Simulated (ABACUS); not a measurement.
## Run report: Al, geometry relaxation (part 3 of 3)

Al (Fm-3m, 1 atom in the cell); Kohn-Sham DFT of a periodic cell, OLYP, PseudoDojo NC SR 0.5 PBE standard, no spin polarisation (ABACUS 3.10.1); cutoff 557.83 eV, 9×9×9 k-mesh, fermi-dirac of 0.05 eV. The structure derives from an entry of the Crystallography Open Database.

Geometry of the input (Å; fractional positions):
```
0.0000  2.0248  2.0248
2.0248  0.0000  2.0248
2.0248  2.0248  0.0000
Al 0.0000  0.0000  0.0000
```

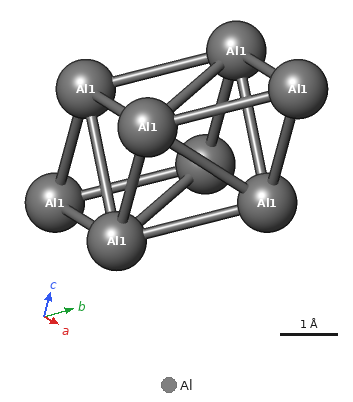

Fig. 1: The geometry at step 1 of the log (ball-and-stick view of the cell of the calculation, seen slightly off an axis; atoms are numbered from 1 in the order of the input).

Standard output, continued:
```
 -------------------------------------------
 ITER       ETOT/eV          EDIFF/eV         DRHO     TIME/s
 DA1     -6.24603368e+01   0.00000000e+00   1.5879e-06   0.09
 DA2     -6.24603380e+01  -1.26991033e-06   1.8111e-07   0.03
 DA3     -6.24603381e+01  -8.25595611e-08   1.3498e-10   0.03
----------------------------------------------------------------
 TOTAL-STRESS (KBAR)
----------------------------------------------------------------
         0.0503493600         0.0000000000         0.0000000000
         0.0000000000         0.0503493600        -0.0000000000
         0.0000000000        -0.0000000000         0.0503493600
----------------------------------------------------------------
 TOTAL-PRESSURE: 0.050349 KBAR

 ETOT DIFF (eV)       : -0.000514
 LARGEST GRAD (eV/A)  : 0.000000
```

Trajectory as extended XYZ (Å, eV, eV/Å), 3 frames, from step=0 to step=2:
```
1
Lattice="0.0000 2.0248 2.0248 2.0248 0.0000 2.0248 2.0248 2.0248 0.0000" Properties=species:S:1:pos:R:3:forces:R:3 step=0 energy=-62.45222 pressure_GPa=-3.51
Al    0.0000    0.0000    0.0000    0.0000   0.0000   0.0000
1
Lattice="-0.0000 1.9880 1.9880 1.9880 0.0000 1.9880 1.9880 1.9880 0.0000" Properties=species:S:1:pos:R:3:forces:R:3 step=1 energy=-62.45982 pressure_GPa=0.96
Al    0.0000    0.0000    0.0000    0.0000   0.0000   0.0000
1
Lattice="-0.0000 1.9952 1.9952 1.9952 0.0000 1.9952 1.9952 1.9952 0.0000" Properties=species:S:1:pos:R:3:forces:R:3 step=2 energy=-62.46034 pressure_GPa=0.01
Al    0.0000    0.0000    0.0000    0.0000   0.0000   0.0000
```

Key numbers:

```tsv
quantity	value
outcome	converged
space group (tolerance 0.01 Å)	Fm-3m (225)
electrons treated	3
free energy	−62.4603 eV
Fermi energy	8.360 eV
gap on the k-point mesh	none (metallic)
pressure	0.01 GPa
final volume	15.89 Å³
largest force (length of the vector) at the end	under 0.001 eV/Å
final cell	a = 2.822 Å, b = 2.822 Å, c = 2.822 Å, α = 60.00°, β = 60.00°, γ = 60.00°
hardware	4 threads of AMD EPYC (Zen 3), 16 GiB of memory available, shared host
wall time	1.8 s (CPU time 5.6 s)
peak memory	0.36 GiB
```
